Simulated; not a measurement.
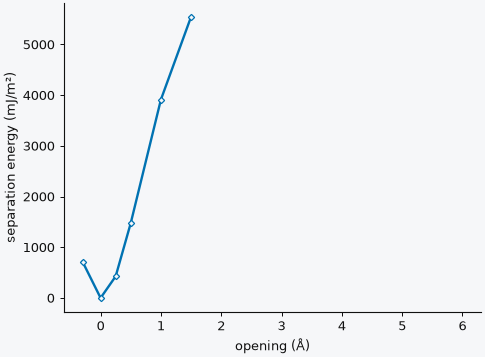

The figure shows the separation energy against opening for SnO, space group Cmce (No. 64).

Structure:
```
CELL_PARAMETERS angstrom
-2.69046 2.69048 0.00000
-2.69046 -2.69048 0.00000
0.00000 0.00000 9.49482
ATOMIC_POSITIONS crystal
Sn 0.00081 0.99919 0.68206
Sn 0.99919 0.00081 0.18206
Sn 0.49919 0.50081 0.93934
Sn 0.50081 0.49919 0.43934
O 0.99922 0.50078 0.06070
O 0.00078 0.49922 0.56070
O 0.49922 0.00078 0.06070
O 0.50078 0.99922 0.56070
```

How it was computed, with an electronic-structure code: rigid opening of a crystal across a plane by lengthening cell vector c along the normal, one cut a cell, unrelaxed, by plane-wave density functional theory with PAW datasets, free energies less that of the undisturbed cell; scalar-relativistic. Level: PBEsol, no spin polarisation.

wave cutoff 420 eV; k mesh 10×10×4; occupations Gaussian; smearing width 0.15 eV; k shift (0, 0, 0) (mesh steps); start relaxed; height of the cut 0 (fraction of cell vector c).

The points at opening 2.00 Å, 3.00 Å and 6.00 Å are left out of the plot. What values does the calculation give there?

| opening (Å) | separation energy (mJ/m²) |
| --- | --- |
| 2.00 | 6390.2 |
| 3.00 | 7002.2 |
| 6.00 | 7311.1 |

Timing: 9 of the runs behind this (PBEsol single point; inputs of 8 atoms) took 61 s to 2.4 min of wall time each (median 88 s), on 2 threads of AMD EPYC (Zen 3). Launch command: `dft run input.yaml --threads 2 --pin off --max-ram 5120MiB --backend cpu --events-out ev --progress --plain --runs-dir out`. The hosts were shared, so the times are rough. The program was a development build.
